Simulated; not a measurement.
## Single-point calculation of TaSi2

TaSi2 (9 atoms in the cell), computed with DFT, PBE, plane waves, PAW, no spin polarisation.

The structure derives from a Materials Project entry. Some settings of this run were made unusual or wrong on purpose. Figures and captions count atoms from 1; the log counts them from 0 in places.

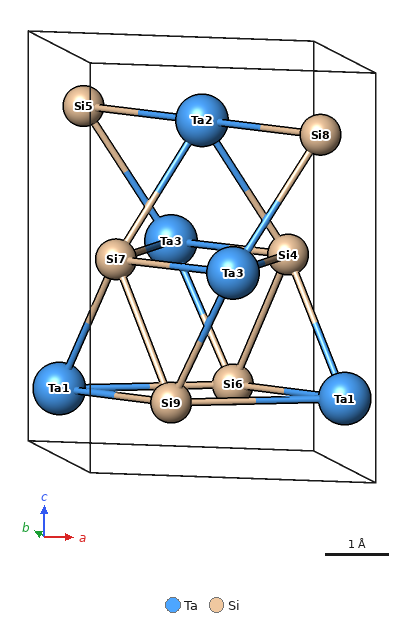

The structure (ball-and-stick view of the cell of the calculation, seen slightly off an axis; atoms are numbered from 1 in the order of the input).

The input:
```yaml
crystal:
  lattice:
    - [4.8055146153, 2.9e-09, 0.0]
    - [-2.4027573102, 4.1616977337, 0.0]
    - [0.0, 0.0, 6.5972349534]
  atoms:
    - { symbol: Ta, position: [0.0, 0.5, 0.1666666667] }
    - { symbol: Ta, position: [0.5, 0.5, 0.8333333333] }
    - { symbol: Ta, position: [0.5, 0.0, 0.5] }
    - { symbol: Si, position: [0.8410818415, 0.682163683, 0.5] }
    - { symbol: Si, position: [0.1589181585, 0.8410818415, 0.8333333333] }
    - { symbol: Si, position: [0.682163683, 0.8410818415, 0.1666666667] }
    - { symbol: Si, position: [0.1589181585, 0.317836317, 0.5] }
    - { symbol: Si, position: [0.8410818415, 0.1589181585, 0.8333333333] }
    - { symbol: Si, position: [0.317836317, 0.1589181585, 0.1666666667] }
basis:
  ecutwfc: 420
kpoints:
  mp_grid: { grid: [12, 12, 6] }
hamiltonian:
  xc: pbe
scf:
  occupations: { method: gaussian, width: 0.1 }
  convergence: { dr2_threshold: 1.0e-20 }
  max_iter: 80
output:
  forces: true
  eigenvalues: true
  stress: true
```

Hardware: 4 threads of Arm Neoverse V1, 24 GiB of memory available, shared host.

Run as:
```bash
dft run input.yaml --threads 4 --pin off --max-ram 8192MiB --backend cpu --events-out ev --progress --plain --runs-dir out
```

Log:
```
Engine: dft, aarch64-unknown-linux-gnu
Pseudopotentials: kind: paw
Pseudopotential: Ta, paw, valence charge 13, recommended cutoff 420 eV (normal), Ta.paw
Pseudopotential: Si, paw, valence charge 4, recommended cutoff 420 eV (normal), Si.paw
Functional definition: PBE
  parameter kappa = 0.804
  parameter beta = 0.06672455060314922
  exchange = pbe_x(kappa = kappa, mu = beta*pi^2/3)
  correlation = pbe_c(beta = beta)
Crystal: 9 atoms, lattice volume = 131.939 Å³
Basis set: ecut = 420 eV, 2543 PW (Γ), exchange–correlation on 72×72×90 points (8 copies of the dense FFT grid, shifted against one another)
Bands: 41, of which v1, the nominal top of the filled ones, is band 32 counted from 1 (31 counted from 0)
Symmetry: 12 space group operations
Space group: P6222 (ITA 180), of the structure as read, at distance tolerance 5.1e-5 Å
k-points: 76 of 864 (time reversal used)
Non-local potential: Ta, projectors of the file, l = 0: 3, l = 1: 2, l = 2: 2, l = 3: 1
Non-local potential: Si, projectors of the file, l = 0: 2, l = 1: 2, l = 2: 2
PAW form: soft (Blöchl's): semilocal exchange-correlation on the pseudo side does not see the compensation charge
PAW one-centre angular grid: Ta, 590 points (default); XC on 64 Gauss nodes
PAW one-centre angular grid: Si, 110 points (default); XC on 64 Gauss nodes
Initial density: superposition of atomic densities (neutral atoms: chi_scale 0, normalization atom), corrected by the library's trained network
Initial wavefunctions: pseudopotential atomic-orbital guess
Functional: x = pbe(κ = 0.804, μ = 0.2195149727645171), c = pbe(β = 0.06672455060314922)
SCF iter   1: F=—  HF=-33615.925523 eV  |F-HF|=—  |Δ(HF+E_count)|=         —  Δρ=3.97e-3  dr2=1.33e-2  ethr=1.77e-3  ⟨swp⟩=6.9  Hψ=14563  notcnv=0
preconditioner: auto → Kerker (q_TF=auto, 2.412 Å⁻¹)  [metal: Δε(μ)=0.021 eV  Ē_g=7.284 eV  σ=0.100 eV  W_gap=0.12  n_scr=22 (ndim 8)  ℏωp=20.2 eV  f_vac=0.000  D(μ)=3.48/eV (n_scr^D=22)]
SCF iter   2: F=—  HF=-33615.926561 eV  |F-HF|=—  |Δ(HF+E_count)|=   1.04e-3  Δρ=2.22e-3  dr2=3.34e-3  ethr=2.11e-5  ⟨swp⟩=2.1  Hψ=4498  notcnv=0
SCF iter   3: F=—  HF=-33615.927444 eV  |F-HF|=—  |Δ(HF+E_count)|=   8.84e-4  Δρ=4.98e-4  dr2=2.98e-4  ethr=5.30e-6  ⟨swp⟩=2.0  Hψ=4223  notcnv=0
SCF iter   4: F=—  HF=-33615.927427 eV  |F-HF|=—  |Δ(HF+E_count)|=   1.69e-5  Δρ=9.46e-5  dr2=1.34e-5  ethr=4.73e-7  ⟨swp⟩=2.5  Hψ=4096  notcnv=0
SCF iter   5: F=—  HF=-33615.927404 eV  |F-HF|=—  |Δ(HF+E_count)|=   2.31e-5  Δρ=1.49e-5  dr2=2.82e-7  ethr=2.13e-8  ⟨swp⟩=2.1  Hψ=4287  notcnv=0
SCF iter   6: F=—  HF=-33615.927408 eV  |F-HF|=—  |Δ(HF+E_count)|=   3.36e-6  Δρ=2.37e-6  dr2=7.57e-9  ethr=4.48e-10  ⟨swp⟩=2.2  Hψ=4368  notcnv=0
SCF iter   7: F=—  HF=-33615.927408 eV  |F-HF|=—  |Δ(HF+E_count)|=  3.42e-10  Δρ=3.34e-7  dr2=1.32e-10  ethr=1.20e-11  ⟨swp⟩=2.1  Hψ=4082  notcnv=0
SCF iter   8: F=—  HF=-33615.927408 eV  |F-HF|=—  |Δ(HF+E_count)|=  1.46e-11  Δρ=4.20e-8  dr2=2.02e-12  ethr=2.10e-13 (applied; sched 1.00e-12)  ⟨swp⟩=2.2  Hψ=4316  notcnv=0  defer=14
SCF iter   9: F=—  HF=-33615.927408 eV  |F-HF|=—  |Δ(HF+E_count)|=  7.28e-12  Δρ=8.17e-9  dr2=1.12e-13  ethr=3.21e-15 (applied; sched 1.00e-12)  ⟨swp⟩=2.1  Hψ=4688  notcnv=0  defer=241
SCF iter  10: F=—  HF=-33615.927408 eV  |F-HF|=—  |Δ(HF+E_count)|=    0.00e0  Δρ=1.26e-9  dr2=1.67e-15  ethr=1.77e-16 (applied; sched 1.00e-12)  ⟨swp⟩=2.2  Hψ=4456  notcnv=0  defer=241
SCF iter  11: F=—  HF=-33615.927408 eV  |F-HF|=—  |Δ(HF+E_count)|=  7.28e-12  Δρ=1.92e-10  dr2=4.31e-17  ethr=2.64e-18 (applied; sched 1.00e-12)  ⟨swp⟩=2.4  Hψ=4801  notcnv=0  defer=241
SCF iter  12: F=—  HF=-33615.927408 eV  |F-HF|=—  |Δ(HF+E_count)|=    0.00e0  Δρ=2.83e-11  dr2=9.70e-19  ethr=9.19e-19 (applied; sched 1.00e-12)  ⟨swp⟩=1.0  Hψ=2875  notcnv=0  defer=241
SCF iter  13: F=—  HF=-33615.927408 eV  |F-HF|=—  |Δ(HF+E_count)|=  1.46e-11  Δρ=4.64e-12  dr2=3.35e-20  ethr=9.19e-19 (applied; sched 1.00e-12)  ⟨swp⟩=1.0  Hψ=2875  notcnv=0  defer=241
SCF iter  14: F=-33615.927408 eV  HF=-33615.927408 eV  |F-HF|=7.28e-12  |Δ(HF+E_count)|=  1.46e-11  Δρ=1.34e-12  dr2=3.93e-21  ethr=1.00e-12  ⟨swp⟩=6.6  Hψ=5991  notcnv=0
SCF 1 converged in 14 iterations: F = -33615.927408 eV  dr2 = 3.93e-21
  greatest PAW one-centre occupation: 1.000 electrons in one spin orbital (limit 2), on the Ta atom at site 2 (counted from 0), in its partial waves of l = 0
```

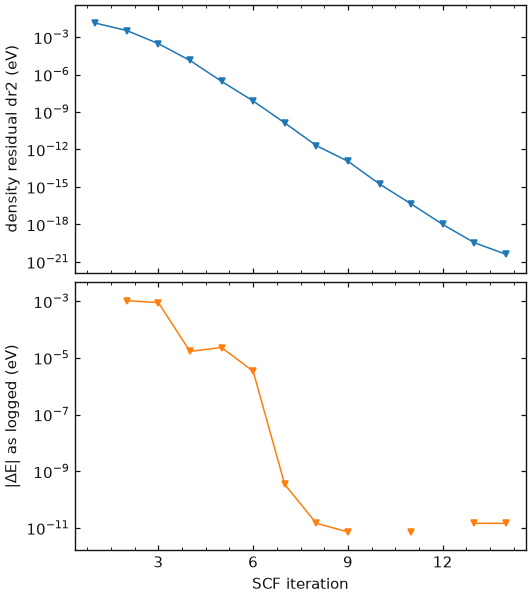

Convergence of the self-consistent field: density residual dr2 and size of the energy change against the SCF iteration. The residual falls at every step.

```
SCF converged after 14 iterations
Free energy (F): -33615.927408 eV
Harris-Foulkes:  -33615.927408 eV  (|F-HF|=7.28e-12)
Internal energy: -33615.909888 eV  (E = F + TS)
E sigma→0 (E₀):  -33615.918648 eV
Entropy (-TS):   -0.017519 eV (-1.947 meV/atom)
Fermi energy:    14.984522 eV
--- Per-component energies (eV) ---
  E_band       = -269.176335
  E_kinetic    = 1359.080820
  E_local      = -2359.367699  (includes V_loc(G=0)·N_el)
  E_nonlocal   = 195.551687
  E_hartree    = 899.369935
  E_xc         = -997.193138
  E_vxc        = -907.197857  (∫ρ·V_xc dr)
  E_paw        = -28267.282194  (= ΣΔE_a)
  E_vpaw       = -355.983665  (= ΣTr[D̂ρ^β])
  E_aug_tail   = 0.000511  (compensation charges beyond the density's cutoff)
  E_ewald      = -4446.069808
  E_smearing   = -0.017519  (= −TS)
  E_closure    = 0.000000  (closes the sum)
  Σ components = -33615.927408   (vs F -33615.927408, Δ=0.00e0)
--- Forces (eV/Å), atoms counted from 1 ---
  atom   1  Ta     0.00000000     0.00000000     0.00000000
  atom   2  Ta     0.00000000     0.00000000    -0.00000000
  atom   3  Ta    -0.00000000     0.00000000    -0.00000000
  atom   4  Si     0.00000000    -0.00077117     0.00000000
  atom   5  Si     0.00066785    -0.00038559    -0.00000000
  atom   6  Si    -0.00066785    -0.00038559    -0.00000000
  atom   7  Si    -0.00000000     0.00077117    -0.00000000
  atom   8  Si    -0.00066785     0.00038559     0.00000000
  atom   9  Si     0.00066785     0.00038559     0.00000000
  max |Σ_I F_I| component: 2.54e-17 eV/Å
--- Stress (GPa, compression-positive) ---
        0.021074      -0.000000       0.000000
       -0.000000       0.021074      -0.000000
        0.000000      -0.000000       0.007939
  P = ⅓ Tr σ = 0.0167 GPa (0.167 kbar)
--- Band table (eV; the first three rows and the last of 76) ---
  k-point 0: bands = ["-52.7126", "-52.6983", "-52.6983", "-19.3879", "-19.3857", "-19.3857", "-19.3213", "-19.3213", "-19.2313", "-19.2269", "-19.2242", "-19.2242", "1.6893", "4.9769", "4.9769", "8.5023", "9.0124", "9.0124", "9.2006", "9.2006", "10.1793", "11.1674", "11.1674", "11.5289", "12.4424", "12.4424", "12.5024", "12.5024", "12.5379", "12.8138", "12.8138", "13.4866", "15.7127", "17.9172", "17.9172", "18.3173", "18.4604", "18.4881", "18.8083", "18.8083", "18.9219"]
  k-point 1: bands = ["-52.7120", "-52.7014", "-52.6957", "-19.4104", "-19.3833", "-19.3544", "-19.3240", "-19.3233", "-19.2381", "-19.2377", "-19.2288", "-19.2087", "1.7970", "4.1071", "5.8445", "8.5936", "8.7434", "9.1036", "9.3304", "9.5596", "10.1458", "10.3070", "10.9217", "11.2330", "12.2881", "12.5293", "12.6475", "12.7500", "12.7971", "12.8959", "13.3386", "13.4346", "16.0774", "17.3177", "17.8679", "18.2572", "18.4848", "18.4876", "18.7201", "18.8736", "18.9376"]
  k-point 2: bands = ["-52.7103", "-52.7047", "-52.6941", "-19.4261", "-19.3707", "-19.3347", "-19.3270", "-19.3197", "-19.2572", "-19.2427", "-19.2337", "-19.1972", "2.1148", "3.3046", "6.6257", "8.5664", "8.8547", "9.2137", "9.2254", "9.6379", "10.0480", "10.2956", "10.3406", "10.6312", "12.2507", "12.4636", "12.5972", "12.7642", "12.8750", "13.0342", "13.3234", "14.7593", "16.6127", "17.4777", "17.4982", "17.9010", "18.3874", "18.4131", "18.6181", "18.8616", "18.8933"]
  k-point 75: bands = ["-52.7077", "-52.7007", "-52.7007", "-19.4263", "-19.4020", "-19.4020", "-19.3013", "-19.3013", "-19.2522", "-19.2221", "-19.2221", "-19.2040", "4.5700", "4.5700", "5.1437", "6.0037", "6.0037", "7.1032", "9.7797", "10.2024", "10.2024", "10.4521", "12.2102", "12.2102", "12.4280", "12.4280", "12.4588", "12.6287", "14.2371", "14.2371", "14.8309", "14.8309", "15.9066", "16.5327", "16.5327", "17.2408", "17.7749", "17.7749", "18.3697", "18.4503", "18.4503"]
```

What the run reported:

```tsv
quantity	value
outcome	converged
space group (tolerance 0.01 Å)	P6₂22 (180)
electrons treated	63
free energy	−33615.9274 eV
Fermi energy	14.985 eV
gap on the k-point mesh	none (metallic)
pressure	0.02 GPa
largest force (length of the vector)	0.001 eV/Å
wall time	16 s (CPU time 64 s)
peak memory	0.59 GiB
```

Remarks:

The input was spoiled on purpose: an extremely tight threshold (`scf.convergence.dr2_threshold`). The threshold was met all the same, at the cost of more iterations.
